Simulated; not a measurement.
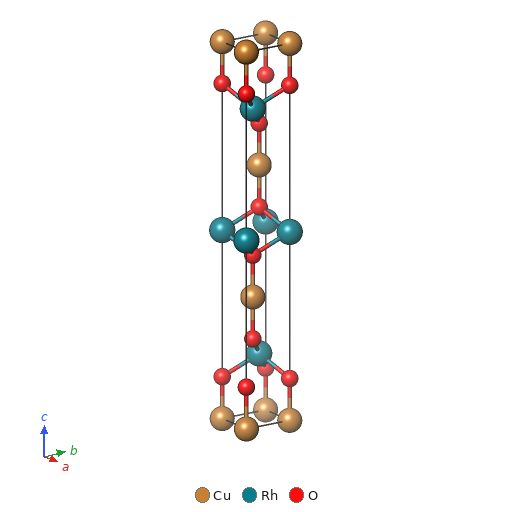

System: CuRhO₂, space group R-3m (No. 166). The picture shows the conventional cell.

Structure:
```cif
data_structure
_symmetry_space_group_name_H-M 'P 1'
_symmetry_Int_Tables_number 1
_cell_length_a 5.9908
_cell_length_b 5.9908
_cell_length_c 5.9908
_cell_angle_alpha 29.743
_cell_angle_beta 29.743
_cell_angle_gamma 29.742
_cell_volume 46.86
loop_
_atom_site_label
_atom_site_type_symbol
_atom_site_fract_x
_atom_site_fract_y
_atom_site_fract_z
_atom_site_occupancy
Cu1 Cu 0.00000 0.00000 0.00000 1
Rh1 Rh 0.50000 0.50000 0.50000 1
O1 O 0.11100 0.11100 0.11100 1
O2 O 0.88900 0.88900 0.88900 1
```

How it was computed, with an electronic-structure code: periodic Kohn-Sham DFT of a crystal at fixed atoms, scaled to the stated factor times the given cell; pressure positive in compression. Level: PBEsol.

```tsv
setting	value
method	frozen-core PAW
relativity	scalar
k mesh	14×14×14
occupations	Fermi–Dirac
smearing width	0.05 eV
wave cutoff	420 eV
PAW set	soft_2
```

V(given) is 11.71 Å³/atom.

What does the calculation give for the pressure against V/V(given)? The V/V(given) takes the values 0.96, 0.99, 1.02, 1.06.

The pressure falls from 7.2 GPa at V/V(given) 0.96 to −11.3 GPa at 1.06, and changes sign near 0.99.

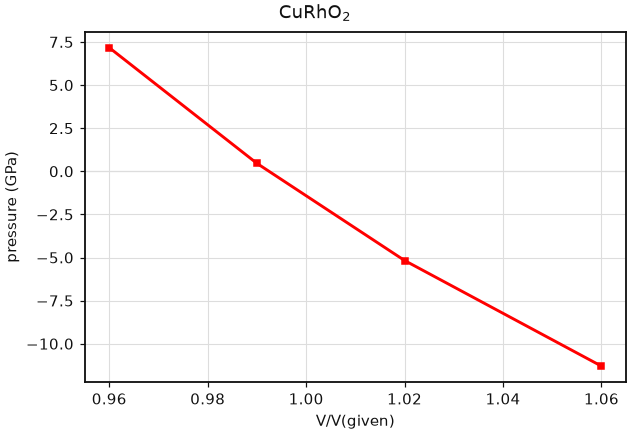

Keep in mind: PAW files made with PBE; field gradient without spin-orbit coupling on heavy atoms; the atomic fractions, and in a volume scan the shape, are frozen while scaling, which makes layered, chain and framework solids too stiff.

Cost: 4 timed runs behind this (inputs of 4 atoms) took 23 to 31 s of wall time each, on one thread of Arm Neoverse V1. Launch command: `dft run input.yaml --threads 1 --pin off --max-ram 4096MiB --backend cpu --events-out ev --progress --plain --runs-dir out`. The hosts were shared with other jobs. The program was a development build.
